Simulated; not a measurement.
**Geometry relaxation of C₁₀N (part 3 of 3)**

C₁₀N (slab, 11 atoms in the cell); DFT PBE, scalar-relativistic, plane waves, PAW, PAW set soft_1, no spin polarisation; cutoff 420 eV, 7×3×1 k-mesh, Gaussian smearing of 0.1 eV. The structure derives from a Materials Project entry. The input holds or restrains some coordinates.

Geometry of the input (Å; fractional positions):
```
4.2718  0.0000  0.0000
-2.1359  8.6111  0.0000
0.0000  0.0000  20.2788
C  0.1564  0.9795  0.1973
C  0.8231  0.9795  0.1973
C  0.6462  0.9590  0.2574
C  0.3128  0.9590  0.2574
C  0.1338  0.9384  0.3175
C  0.8046  0.9384  0.3175
C  0.6222  0.9177  0.3779
C  0.2954  0.9177  0.3779
C  0.0947  0.8988  0.4329
C  0.8041  0.8988  0.4329
N  0.0947  0.8988  0.5059
```

```
WARN: The output density's exchange-correlation potential varies sharply where the density is thin. Do not read a vacuum level from v_tot or v_xc, or from such a field of the output density. On a cell that repeats whose density bears no net charge and no dipole along the vacuum's axis use v_es (v_loc + v_h of the components); under efield.dipole_correction with no amplitude use v_es + v_field, which holds any external_charges[].barrier, or the levels of the report's work_function block, which leave it out; under a non-zero efield.amplitude the vacuum is tilted and has no level; on a cell that repeats and bears such a dipole with no correction it is tilted too, and efield.dipole_correction with no amplitude gives each side of its ramp a level where efield: is served; in a cell that repeats whose density bears a net charge (total_charge, or a fill off its count) it is curved and has none; of a slab under crystal.periodic whose density bears no net charge use v_es, which has a level on each side, short of where the two are joined; of another it falls or rises all the way out and has none; of a slab beside external_charges read slab_vacuum_level instead, which it has where they leave it neutral. The grid or the basis barely resolves most such structure, and the values can differ between equally converged runs; as a rule a tighter scf.convergence.dr2_threshold does not remove it. Where the density itself ripples (under the LDA too) a higher basis.ecutwfc lessens it. The files hold the spikes' plane waves up to the density's cutoff. Files: v_tot_of_output_density and the like, and their columns of v_z.tsv (output.write_potential); v_xc_of_output_density and the like, and their columns of v_comp_z.tsv (output.write_potential_components). Measured: with its Gaussian average of σ = 0.25 Å subtracted twice, the exchange-correlation potential is over 0.1 eV at 1774 of the grid points where the equally averaged density (valence and model cores) is under 1e-3 e/Å³, and 0.519 eV at the most among them, at an averaged density of 6.6e-6 e/Å³. The input density's (outcome.potential() and, of a run that writes arrays, v_tot and v_xc) is over 0.1 eV, so measured, at 5177 points of its own thin density, 0.611 eV at the most. See output.write_potential in the manual, Limitations
SCF converged after 5 iterations
Free energy (F): -2881.770613 eV
Harris-Foulkes:  -2881.770612 eV  (|F-HF|=8.17e-7)
Internal energy: -2881.723866 eV  (E = F + TS)
E sigma→0 (E₀):  -2881.747239 eV
Entropy (-TS):   -0.046747 eV (-4.250 meV/atom)
Fermi energy:    -4.287406 eV
Dipole field:    D = -0.008842 V/Å  (p = -0.036451 e·Å, saw-weighted, corrected)
Work function:   Φ+ = 6.2023 eV   Φ− = 6.0230 eV
Levels:          The Fermi level and band energies are counted from a zero that moves with the ramp; work functions are not
--- Per-component energies (eV) ---
  E_band       = -565.516497
  E_kinetic    = 996.010073
  E_local      = -13058.912979  (includes V_loc(G=0)·N_el)
  E_nonlocal   = 273.931447
  E_hartree    = 5981.037322
  E_xc         = -520.173969
  E_vxc        = -641.386393  (∫ρ·V_xc dr)
  E_paw        = -1127.629194  (= ΣΔE_a)
  E_vpaw       = -97.119194  (= ΣTr[D̂ρ^β])
  E_aug_tail   = 0.000942  (compensation charges beyond the density's cutoff)
  E_efield     = 0.000161  (sawtooth field / dipole correction)
  E_vefield    = -0.119377  (∫n·V_field dr)
  E_ewald      = 4574.012331
  E_smearing   = -0.046747  (= −TS)
  E_closure    = 0.000000  (closes the sum)
  Σ components = -2881.770613   (vs F -2881.770613, Δ=0.00e0)
--- Forces (eV/Å), atoms counted from 1 ---
  atom   1  C     -6.72166974    -0.12919138     1.08039555
  atom   2  C      6.87779931    -0.13655601     0.86262607
  atom   3  C     -0.23625238     0.06665646    -0.55614336
  atom   4  C      0.32947371     0.17594178    -1.26160490
  atom   5  C      0.52893377    -0.11292358     0.44002855
  atom   6  C     -0.22015369     0.02242052    -0.55878534
  atom   7  C     -0.29824744    -0.00259535     0.66122238
  atom   8  C      0.67918017     0.15516116    -2.00841477
  atom   9  C      7.42933438     0.31059429    -0.40488316
  atom  10  C     -6.18746865    -0.11527105     1.74714967
  atom  11  N     -2.18083998    -0.23424143    -0.00158936
  max |Σ_I F_I| component: 8.95e-5 eV/Å
--- Band table (eV; the first three rows and the last of 11) ---
  k-point 0: bands = ["-24.1399", "-22.5447", "-20.5747", "-17.8872", "-17.6239", "-16.9640", "-16.2187", "-15.7280", "-13.4110", "-13.1004", "-12.5958", "-11.3052", "-10.9289", "-9.7950", "-9.7536", "-9.1271", "-7.9121", "-7.5609", "-5.8749", "-5.6707", "-5.6208", "-5.0873", "-3.6970", "-3.1513", "-2.9367", "-2.7653", "-2.2934", "-0.1935", "-0.0133", "1.0760", "1.5452", "2.0425", "2.2132", "2.4355"]
  k-point 1: bands = ["-24.1399", "-22.5447", "-20.5747", "-17.8872", "-17.6239", "-16.9641", "-16.2187", "-15.7280", "-13.4110", "-13.1004", "-12.5958", "-11.3053", "-10.9289", "-9.7950", "-9.7537", "-9.1271", "-7.9122", "-7.5611", "-5.8749", "-5.6706", "-5.6209", "-5.0874", "-3.6970", "-3.1509", "-2.9366", "-2.7651", "-2.2935", "-0.1940", "0.2957", "1.1564", "1.3336", "1.7681", "2.0329", "2.3983"]
  k-point 2: bands = ["-24.0995", "-22.4540", "-20.4939", "-18.8354", "-17.6244", "-17.0922", "-15.8210", "-14.9938", "-14.0110", "-12.6759", "-12.2237", "-11.1844", "-11.0656", "-9.7282", "-9.6591", "-9.1766", "-8.0088", "-7.5720", "-6.3277", "-6.0657", "-5.6483", "-5.2673", "-4.1155", "-3.2719", "-2.7659", "-2.0905", "-1.6129", "-0.3586", "0.1591", "1.2418", "1.7145", "2.1149", "2.3871", "2.6084"]
  k-point 10: bands = ["-23.9263", "-21.6956", "-20.9522", "-19.7946", "-19.0062", "-17.0688", "-15.6499", "-13.8836", "-12.6755", "-12.2181", "-11.3277", "-10.8362", "-10.3853", "-10.3317", "-9.6404", "-9.2057", "-8.4658", "-8.3330", "-7.5160", "-6.8141", "-6.3124", "-5.3583", "-4.3251", "-4.2816", "-2.1670", "-1.2877", "-0.1670", "1.1434", "1.4624", "1.7866", "2.5047", "2.9292", "3.0275", "3.1551"]
--- Relaxed structure (6 steps of the walk, 6 accepted, 0 SCFs on fresh bases) ---
  F+E_penalty+E_count = -2881.77061277 eV   max|allowed force component| = 1.589e-3 eV/Å
  atoms:
    - { symbol: C, position: [0.15641238540000002, 0.9794914373999999, 0.19725031519999997] }
    - { symbol: C, position: [0.8230790519999999, 0.9794914373999999, 0.19725031519999997] }
    - { symbol: C, position: [0.6461581041, 0.9589828747999999, 0.2574344417] }
    - { symbol: C, position: [0.3128247708, 0.9589828747999999, 0.2574344417] }
    - { symbol: C, position: [0.13380423810000008, 0.9383827998, 0.3175270229] }
    - { symbol: C, position: [0.8045779069999999, 0.9383826010999999, 0.3175270277] }
    - { symbol: C, position: [0.6222260717, 0.917668626, 0.3778997877] }
    - { symbol: C, position: [0.2954419668, 0.9176686382999999, 0.3778996956] }
    - { symbol: C, position: [0.09473925980000003, 0.8987954531999999, 0.432904798] }
    - { symbol: C, position: [0.8040521936, 0.8987947219, 0.4329053437] }
    - { symbol: N, position: [0.09473925980000003, 0.8987954531999999, 0.49778257654258123] }
```

## Trajectory as extended XYZ (Å, eV, eV/Å), 6 frames, from step=1 to step=6
```
11
Lattice="4.2718 0.0000 0.0000 -2.1359 8.6111 0.0000 0.0000 0.0000 20.2788" Properties=species:S:1:pos:R:3:forces:R:3 step=1 energy=-2881.30683
C    -1.4239    8.4345    4.0000   -6.8379  -0.1361   1.0886
C     1.4239    8.4345    4.0000    6.9538  -0.1385   0.9242
C     0.7120    8.2579    5.2205   -0.2990   0.0790  -0.6783
C    -0.7120    8.2579    5.2205    0.3516   0.1660  -1.1964
C    -1.4327    8.0805    6.4391    0.4364  -0.0860   0.2893
C     1.4327    8.0805    6.4391   -0.1481   0.0176  -0.4222
C     0.6980    7.9021    7.6634   -0.4025  -0.0033   0.4533
C    -0.6980    7.9021    7.6634    0.5027   0.1146  -1.5200
C    -1.5150    7.7396    8.7788    6.7866   0.2280   3.9773
C     1.5150    7.7396    8.7788   -5.4568  -0.0553   1.8439
N    -1.5150    7.7396   10.2588   -1.8885  -0.1863  -4.7597
11
Lattice="4.2718 0.0000 0.0000 -2.1359 8.6111 0.0000 0.0000 0.0000 20.2788" Properties=species:S:1:pos:R:3:forces:R:3 step=2 energy=-2881.64106
C    -1.4239    8.4345    4.0000   -6.7781  -0.1317   1.0792
C     1.4239    8.4345    4.0000    6.9170  -0.1371   0.8906
C     0.7120    8.2579    5.2205   -0.2692   0.0721  -0.6126
C    -0.7120    8.2579    5.2205    0.3400   0.1705  -1.2256
C    -1.4327    8.0805    6.4391    0.4840  -0.0989   0.3614
C     1.4327    8.0805    6.4391   -0.1819   0.0197  -0.4896
C     0.6980    7.9021    7.6634   -0.3697  -0.0034   0.5553
C    -0.6980    7.9021    7.6634    0.5883   0.1335  -1.7501
C    -1.5150    7.7396    8.7788    7.1118   0.2687   2.3643
C     1.5150    7.7396    8.7788   -5.7959  -0.0820   1.8023
N    -1.5150    7.7396   10.1744   -2.0439  -0.2099  -2.9788
11
Lattice="4.2718 0.0000 0.0000 -2.1359 8.6111 0.0000 0.0000 0.0000 20.2788" Properties=species:S:1:pos:R:3:forces:R:3 step=3 energy=-2881.71868
C    -1.4239    8.4345    4.0000   -6.6846  -0.1278   1.0796
C     1.4239    8.4345    4.0000    6.8504  -0.1359   0.8453
C     0.7120    8.2579    5.2205   -0.2160   0.0638  -0.5239
C    -0.7120    8.2579    5.2205    0.3237   0.1792  -1.2827
C    -1.4327    8.0805    6.4391    0.5551  -0.1215   0.4895
C     1.4327    8.0805    6.4391   -0.2470   0.0247  -0.5996
C     0.6980    7.9021    7.6634   -0.2455  -0.0011   0.7164
C    -0.6980    7.9021    7.6634    0.7344   0.1691  -2.1710
C    -1.5150    7.7396    8.7788    7.6235   0.3348  -2.7170
C     1.5150    7.7396    8.7788   -6.4395  -0.1362   1.7151
N    -1.5150    7.7396   10.0499   -2.2532  -0.2485   2.4462
11
Lattice="4.2718 0.0000 0.0000 -2.1359 8.6111 0.0000 0.0000 0.0000 20.2788" Properties=species:S:1:pos:R:3:forces:R:3 step=4 energy=-2881.77030
C    -1.4239    8.4345    4.0000   -6.7313  -0.1297   1.0831
C     1.4239    8.4345    4.0000    6.8832  -0.1368   0.8657
C     0.7120    8.2579    5.2205   -0.2379   0.0670  -0.5606
C    -0.7120    8.2579    5.2205    0.3321   0.1756  -1.2594
C    -1.4327    8.0805    6.4391    0.5257  -0.1121   0.4355
C     1.4327    8.0805    6.4391   -0.2168   0.0223  -0.5562
C     0.6980    7.9021    7.6634   -0.2984  -0.0027   0.6601
C    -0.6980    7.9021    7.6634    0.6742   0.1542  -1.9965
C    -1.5150    7.7396    8.7788    7.4097   0.3093  -0.2565
C     1.5150    7.7396    8.7788   -6.1703  -0.1142   1.7478
N    -1.5150    7.7396   10.0978   -2.1746  -0.2331  -0.1584
11
Lattice="4.2718 0.0000 0.0000 -2.1359 8.6111 0.0000 0.0000 0.0000 20.2788" Properties=species:S:1:pos:R:3:forces:R:3 step=5 energy=-2881.77061
C    -1.4239    8.4345    4.0000   -6.7215  -0.1291   1.0800
C     1.4239    8.4345    4.0000    6.8775  -0.1365   0.8622
C     0.7120    8.2579    5.2205   -0.2362   0.0667  -0.5561
C    -0.7120    8.2579    5.2205    0.3294   0.1759  -1.2614
C    -1.4327    8.0805    6.4391    0.5289  -0.1129   0.4400
C     1.4327    8.0805    6.4391   -0.2200   0.0224  -0.5587
C     0.6980    7.9021    7.6634   -0.2988  -0.0025   0.6607
C    -0.6980    7.9021    7.6634    0.6791   0.1552  -2.0085
C    -1.5150    7.7396    8.7788    7.4302   0.3106  -0.4049
C     1.5150    7.7396    8.7788   -6.1876  -0.1152   1.7476
N    -1.5150    7.7396   10.0944   -2.1810  -0.2342  -0.0015
11
Lattice="4.2718 0.0000 0.0000 -2.1359 8.6111 0.0000 0.0000 0.0000 20.2788" Properties=species:S:1:pos:R:3:forces:R:3 step=6 energy=-2881.77061
C    -1.4239    8.4345    4.0000   -6.7217  -0.1292   1.0804
C     1.4239    8.4345    4.0000    6.8778  -0.1366   0.8626
C     0.7120    8.2579    5.2205   -0.2363   0.0667  -0.5561
C    -0.7120    8.2579    5.2205    0.3295   0.1759  -1.2616
C    -1.4327    8.0805    6.4391    0.5289  -0.1129   0.4400
C     1.4327    8.0805    6.4391   -0.2202   0.0224  -0.5588
C     0.6980    7.9021    7.6634   -0.2982  -0.0026   0.6612
C    -0.6980    7.9021    7.6634    0.6792   0.1552  -2.0084
C    -1.5150    7.7396    8.7788    7.4293   0.3106  -0.4049
C     1.5150    7.7396    8.7788   -6.1875  -0.1153   1.7471
N    -1.5150    7.7396   10.0944   -2.1808  -0.2342  -0.0016
```

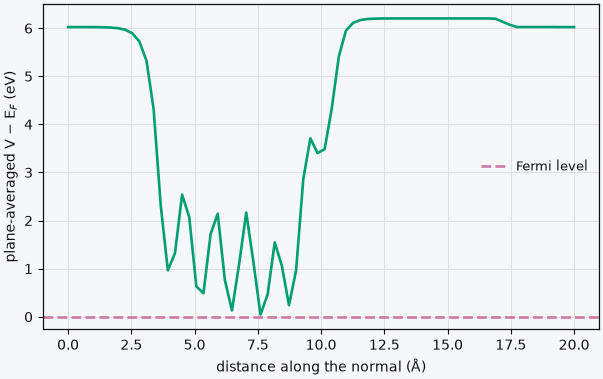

Plane average of the electrostatic potential energy of an electron across the cell, from the Fermi level. The vacuum level lies 6.20 eV above the Fermi level on the upper side and 6.02 eV on the lower.

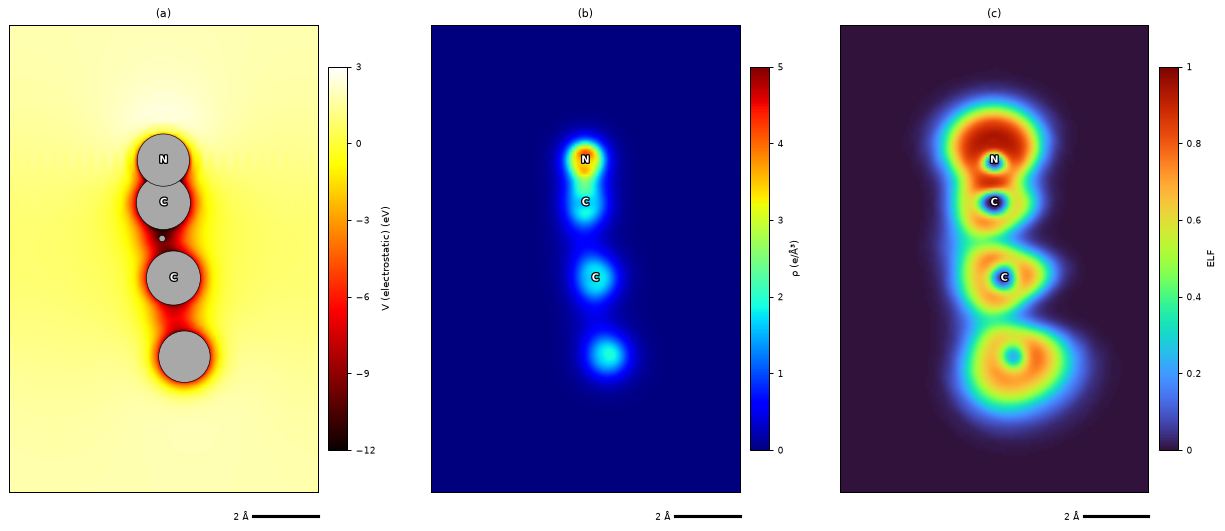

(a) electrostatic potential (local pseudopotential plus Hartree) felt by an electron; (b) valence pseudo-density; (c) ELF on the (100) plane of the calculation cell, a cut from vacuum to vacuum. Grey discs, where drawn, cover atomic cores. The section cuts through C and N sites. The density dies away to nearly zero in the vacuum. The plotted fields are those of the smooth pseudo-waves, so they aren't physical inside the PAW spheres.

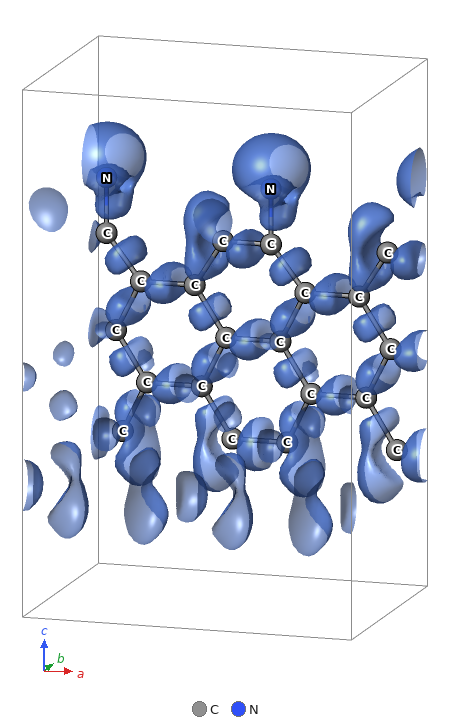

Isosurface of the ELF at 0.75 (blue), seen slightly off an axis. Only the valence region is drawn (cores and ρ < 0.01 e/Å³ removed). Sticks mark near contacts. Counts are for one cell; the picture repeats the cell along the surface.  Values along some short contacts: C–C (1.24 Å): the ELF peaks at about 0.90 between the atoms (inside overlapping PAW spheres, so only a guide); a double or triple bond. C–N (1.32 Å): the ELF peaks at about 0.90 between the atoms (inside overlapping PAW spheres, so only a guide), which marks a covalent bond.

Time and hardware: a run of the PBE relaxation behind this (11 atoms in its input) needed 1.9 min (wall time) on 2 threads of Arm Neoverse V1, with a peak memory of 0.87 GiB. Command: `dft run input.yaml --threads 2 --pin off --max-ram 6144MiB --backend cpu --events-out ev --progress --plain --runs-dir out`. The host was shared, and the program was a development build.
